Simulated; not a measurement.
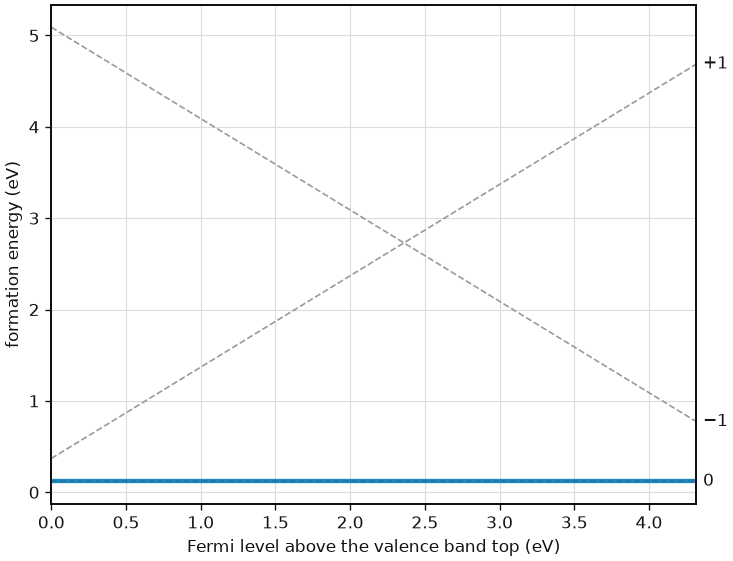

How it was computed, with an electronic-structure code: charge states of a point defect in a periodic supercell, each relaxed, energies over the elements' standard states with the Fermi level at the host's valence band top, point-charge and potential alignment terms added, no band filling term, levels over that top; plane waves with PAW datasets; energies extrapolated to zero smearing. Level: PBE, allowed.

```csv
setting,value
host atoms in supercell,32
wave cutoff,420 eV
k mesh,2×2×2
occupations,Gaussian
smearing width,0.01 eV
k shift,"(0.5, 0.5, 0.5) (mesh steps)"
start displacement,0 Å
defect kind,substitution
removed element,K
added element,Cs
defect place,"(0, 0, 0) (fraction of the host cell vector)"
host gap,4.317 eV
static dielectric xx yy zz,"(5.66, 5.66, 5.66)"
```

Cell as given: a = 4.738 Å, b = 4.738 Å, c = 4.738 Å, α = 60.00°, β = 60.00°, γ = 60.00°; 2 atoms.

Figure. Formation energy of each charge state against the Fermi level for substitution (removed K, added Cs) in KBr. The thick line follows the lowest charge state; the axis spans the host's computed gap.

Of the charges run, 0 is the lowest at every Fermi level in the gap, so no transition level between them lies inside it. Of the charges run, the lowest is 0 at the valence band top, 0 at mid-gap and 0 at the conduction band bottom, 4.32 eV higher. With the Fermi level at mid-gap the formation energy is 0.1 eV against the elements' standard states.

Caveats: charged cell in a neutralising background; coarse k mesh; fractional moment from partly filled bands; narrow smearing for a metal; potential alignment in doubt; small supercell; symmetry that the supercell leaves at the site kept.

Wall times with 32 atoms in the input: PBE single point, 6.9 s on 4 threads of Intel Xeon Platinum 8581C (Emerald Rapids); PBE relaxation (3 runs), 23 to 37 s each on 4 threads (processor not recorded). Launch command: `dft run input.yaml --threads 4 --pin off --max-ram 6144MiB --backend cpu --events-out ev --progress --plain --runs-dir out`. This isn't a like-for-like benchmark. Some machines were shared, and the program was a development build.
